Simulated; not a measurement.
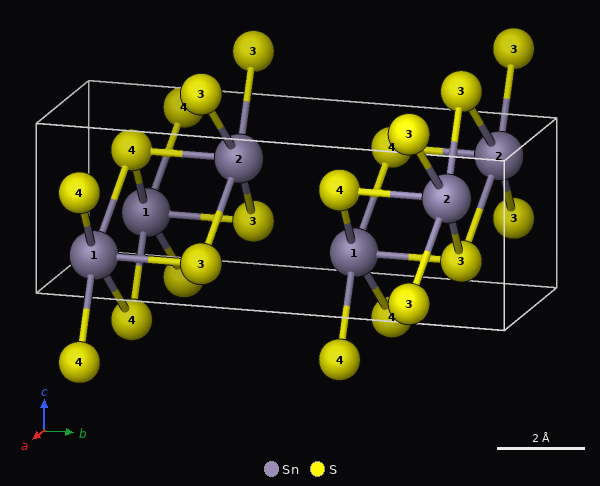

The starting point is crystalline SnS (set up in Cmcm). A ball-and-stick model of the conventional cell (2 times the calculation's cell), seen slightly off an axis. Lengths and directions refer to the drawn axes.

Theory: DFT PBE+D3(BJ), scalar-relativistic, plane waves, PAW. (plane-wave cutoff 420 eV; k-point mesh 10 × 10 × 10; occupations gaussian; smearing width 0.02 eV; no spin polarisation)

Change: The volume is changed by +3.0 %. The cell's shape and the atoms are relaxed at that volume.

Input
```yaml
crystal:
  lattice:
    - [2.0475219079, -5.7287993036, 0.0]
    - [2.0475219079, 5.7287993036, 0.0]
    - [0.0, 0.0, 4.1015928934]
  atoms:
    - { symbol: Sn, position: [0.8768307905, 0.1231692095, 0.25] }
    - { symbol: Sn, position: [0.1231692095, 0.8768307905, 0.75] }
    - { symbol: S, position: [0.6478331951, 0.3521668049, 0.25] }
    - { symbol: S, position: [0.3521668049, 0.6478331951, 0.75] }
basis:
  ecutwfc: 420
kpoints:
  mp_grid: { grid: [10, 10, 10] }
hamiltonian:
  xc: pbe
  dispersion: d3bj
scf:
  occupations: { method: gaussian, width: 0.02 }
output:
  forces: true
  stress: true
  eigenvalues: true
relax:
  adjacent_minimum: "off"
  f_tol: 0.01
  max_steps: 30
  cell: { stress_tol: 0.1, fix: [volume] }
```

Launched with:
```bash
dft run input.yaml --threads 1 --pin off --max-ram 2560MiB --backend cpu --events-out ev --progress --plain --runs-dir out
```

Question: What does the calculation give for the changed structure?

Answer: The volume changes by +3.0 %, with a 4.055 → 4.084 Å (+0.7 %), b 11.345 → 11.523 Å (+1.6 %), c 4.061 → 4.089 Å (+0.7 %). The largest moves relative to the cell, 0.022 Å, are those of Sn1 and Sn2. Sn2 goes along −b. By element the largest moves are Sn 0.022 Å, S 0.018 Å. Some distances before and after: S–Sn 2.883 → 2.903 Å. The space group stays Cmcm (No. 63). The energy rises by 2.5 meV per atom. Pressure: 0.0 GPa before, −1.1 GPa after. The gap on the k-mesh goes from 0.18 to 0.28 eV.

The changed structure in the same view:

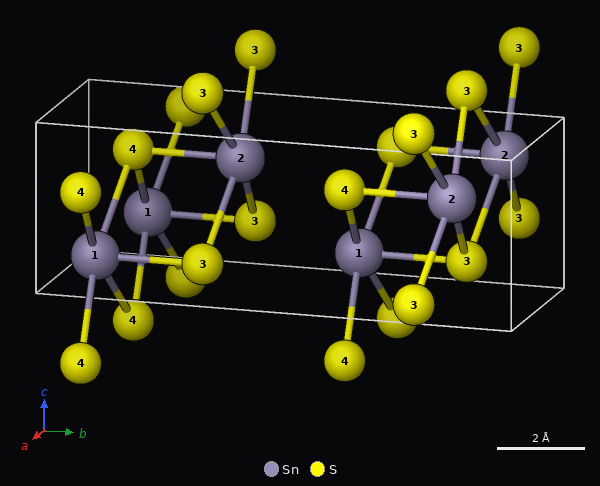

Wall times with 4 atoms in the input: PBE+D3(BJ) cell relaxation, 61 s; PBE+D3(BJ) fixed-volume relaxation, 2.3 min. They ran on one thread of Arm Neoverse V1. This isn't a like-for-like benchmark. The hosts were shared, and the program was a development build.
